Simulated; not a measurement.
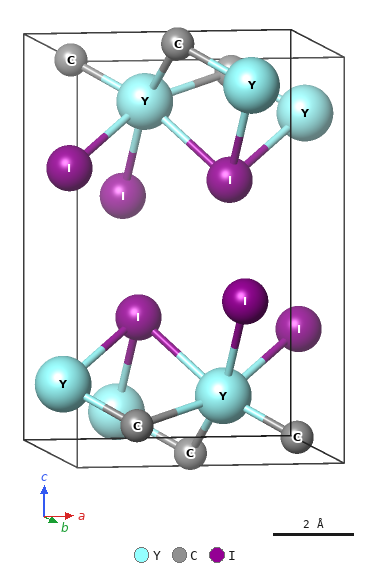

This is the input geometry for a relaxation of solid YCI (set up in C2/m) (coarse preliminary run). The picture is a ball-and-stick view of the conventional cell (2 times the calculation's cell), seen from a free direction. Lengths and directions refer to the drawn axes.

Method: DFT PBE+D3(BJ), scalar-relativistic, plane waves, PAW.

Input
```yaml
crystal:
  lattice:
    - [3.587, -1.933, 0.0]
    - [3.587, 1.933, 0.0]
    - [-0.5412924506, 0.0, 10.397920296]
  atoms:
    - { symbol: "Y", position: [0.147, 0.147, 0.136] }
    - { symbol: "Y", position: [0.853, 0.853, 0.864] }
    - { symbol: C, position: [0.42366, 0.42366, 0.0306] }
    - { symbol: C, position: [0.57634, 0.57634, 0.9694] }
    - { symbol: I, position: [0.1707, 0.1707, 0.6676] }
    - { symbol: I, position: [0.8293, 0.8293, 0.3324] }
basis:
  ecutwfc: 420
kpoints:
  mp_grid: { grid: [6, 6, 2] }
hamiltonian:
  xc: pbe
  dispersion: d3bj
scf:
  occupations: { method: gaussian, width: 0.1 }
output:
  forces: true
  stress: true
  eigenvalues: true
relax:
  adjacent_minimum: "off"
  f_tol: 0.05
  max_steps: 70
  cell: { stress_tol: 0.5 }
```

Run as
```bash
dft run input.yaml --threads 2 --pin off --max-ram 5120MiB --backend cpu --events-out ev --progress --plain --runs-dir out
```

**What does the optimiser find from here?**

The largest moves relative to the cell, 0.054 Å, are those of Y1 and Y2. Y2 goes along [2 0 3]. By element the largest moves are Y 0.054 Å, I 0.025 Å, C 0.011 Å. The drawn cell changes as follows: a 7.174 → 7.245 Å (+1.0 %), b 3.866 → 3.873 Å (+0.2 %), c 10.412 → 10.403 Å (−0.1 %), β 93.0° → 93.5°; the volume changes by +1.0 %. Among the contacts that change: Y1–Y2 3.442 → 3.332 Å, Y1–I6 3.140 → 3.197 Å, Y1–C4 2.629 → 2.591 Å, C3–C4 1.296 → 1.328 Å. Among the angles between lasting bonds that change: Y1–C4–Y1 94.7° → 96.7°, Y1–C4–Y2 80.3° → 78.3°. The space group stays C2/m (No. 12). Over 2 accepted moves (4 points after the start) the energy falls by 8.7 meV per atom. The largest force component goes from 1.3 to 0.048 eV/Å. The pressure goes from 1.10 to −0.01 GPa. The line search rejected the trial step at point 1 of the run. The SCF was repeated once at an unchanged geometry on a basis and grid sized afresh for the cell, which shifted the energy by 0.1 meV per atom at most. Cost: 13 s on 2 threads of Intel(R) Xeon(R) 6975P-C (Granite Rapids), with other jobs on the host, peak memory 0.57 GiB.

History of the run:

| step | E − E(0), meV/atom | largest force component, eV/Å | pressure, GPa | volume, Å³/atom | note |
| --- | --- | --- | --- | --- | --- |
| 0 | 0.00 | 1.2605 | 1.10 | 24.032 |  |
| 1 | 3.66 | 0.8983 | 1.16 | 23.983 | rejected |
| 2 | -8.39 | 0.3309 | 0.25 | 23.845 |  |
| 3 | -8.58 | 0.0479 | -0.02 | 24.279 |  |
| 4 | -8.69 | 0.0480 | -0.01 | 24.279 | same geometry, new basis |

The end point in the same view:

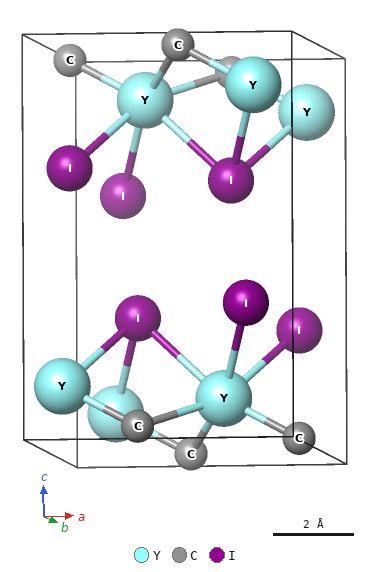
